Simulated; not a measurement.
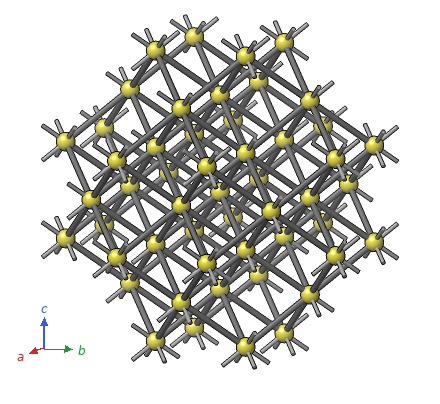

A cut-out of a periodic net derived from a crystal structure. Nodes are coloured by topological kind. Edges to nodes outside the piece are drawn as stubs.

**Classify the net: periodicity, connectivity, name.**

A uninodal 8-connected, three-periodic net. It is the bcu net, known from CsCl and the body-centred cubic metals.

**Give point symbol and coordination sequence.**

4^24.6^4, sequence 8, 26, 56, 98, 152, 218.

Origin of the net. KI (space group Pm-3m, No. 221): the input geometry of an electronic-structure calculation (not necessarily at equilibrium). Bonds are taken as I–K below 4.2 Å; no other contact counts. The graph is simplified in the usual way: terminal and isolated atoms are pruned, two-connected atoms become edges. K and I are 8-connected nodes.

Timing: the PBE single point behind this (2 atoms in its input) took 1.9 s (wall time) on one thread (processor not recorded). The program was a development build.
